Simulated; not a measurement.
Consider this structure.

```yaml
crystal:
  lattice:
    - [3.86352, 0.00000, 0.00000]
    - [0.00000, 3.86352, 0.00000]
    - [0.00000, 0.00000, 5.53891]
  atoms:
    - { symbol: In, position: [0.50000, 0.50000, 0.50000] }
    - { symbol: Ga, position: [0.00000, 0.00000, 0.00000] }
    - { symbol: As, position: [0.00000, 0.50000, 0.77238] }
    - { symbol: As, position: [0.50000, 0.00000, 0.22762] }
```

Describe what this structure looks like.

Answer. The stoichiometry is InGaAs2. It is primitive tetragonal, space group P-4m2 (No. 115). One cell contains 1 In, 1 Ga, 2 As, 4 atoms in all. Each In atom has four As in a tetrahedral arrangement at 2.45 Å around it. Each Ga atom is coordinated by four As in a tetrahedral arrangement at 2.31 Å. Each As atom has two In and two Ga in a distorted tetrahedral arrangement (2.45 Å to In, 2.31 Å to Ga) around it. The bonds build a three-dimensional framework.

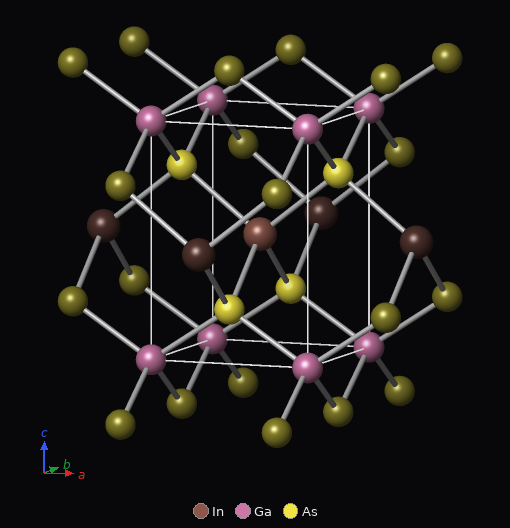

Structure drawing (ball-and-stick), viewed slightly off an axis. The conventional unit cell is outlined; an atom on or near a face, edge or corner is repeated at each equivalent position. Outside the box, the atoms bonded to those within are drawn, in fainter colours.

The structure comes from a structure listed in the Materials Project. Earlier steps of the study, as a rule a relaxation of our own, may have changed the cell and positions, so they can lie some per cent off the listed ones. It was run through an electronic-structure code as a DFT input.

At this level of theory the run's own cell isn't at rest (compressed, at 20 GPa), so its distances can differ from those at equilibrium, the more so the softer the solid.

Timing: the run behind this (4 atoms in its input, 2 SCF iterations) took 1.8 min (wall time) on one thread of AMD EPYC (Zen 3), with a peak memory of 0.57 GiB. Command: `dft run input.yaml --threads 1 --pin off --max-ram 2560MiB --backend cpu --events-out ev --progress --plain --runs-dir out`. The host was shared, and the program was a development build.
